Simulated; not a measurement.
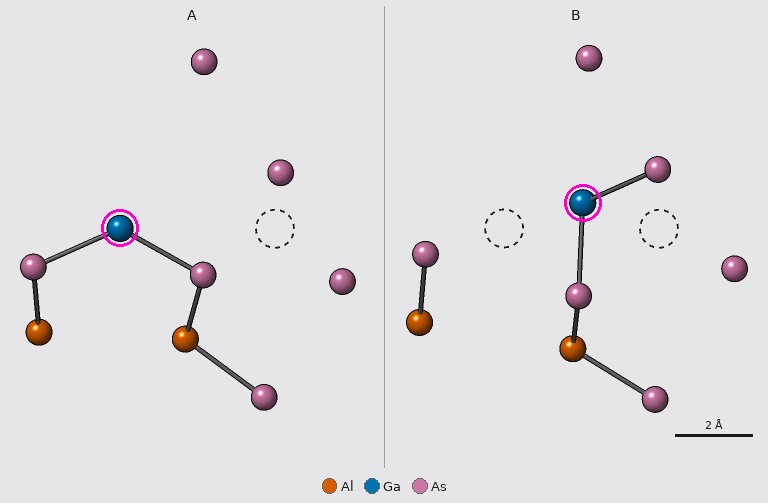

A vacancy jump of gallium in AlGaAs₂ (R3m phase), in a cell of charge −3 (on a uniform background) with 15 atoms, whose images lie 8.1 Å apart. One frame is the relaxed vacancy; in the other the neighbouring Ga atom (ringed) was set half-way along its jump of 4.06 Å and all atoms were relaxed in the symmetry of that start. Dashed circles mark empty sites. Style: ball-and-stick. Shown: the slice 3.8 Å thick through the jump, out to 5.2 Å from its middle, across the jump.

Theory: DFT PBE, scalar-relativistic, plane waves, PAW. Settings: plane-wave cutoff 420 eV; k-point mesh 3 × 3 × 3; occupations gaussian; smearing width 0.05 eV; no spin polarisation; atoms relaxed in a fixed cell; force threshold 0.02 eV/Å.

Question: What does the half-way point cost?

Answer: Frame B is the half-way start after relaxation. It lies 1.83 eV above the relaxed vacancy. The atom stays half-way, bowed 0.57 Å off the straight line. The symmetry of the start was kept and can hold it there, so for a path with one hump at the middle this is the barrier or an upper bound to it. There it has 5 As as nearest neighbours, the closest at 2.45 Å. The gap on the mesh is 0.45 eV with the relaxed vacancy and 0.00 eV half-way.

Limits of the set-up: the periodic images lie only 8.1 Å apart, so the values are limited by the cell's size; the cell is charged, on a uniform background, and energies carry no finite-size correction.

Of two of the runs behind this (PBE relaxation; inputs of 15 atoms), the shorter needed 39 s of wall time and the longer 2.1 min, on 4 threads of Arm Neoverse V2. Launch command: `dft run input.yaml --threads 4 --pin off --max-ram 9216MiB --backend cpu --events-out ev --progress --plain --runs-dir out`. The hosts were shared with other jobs. The program was a development build.
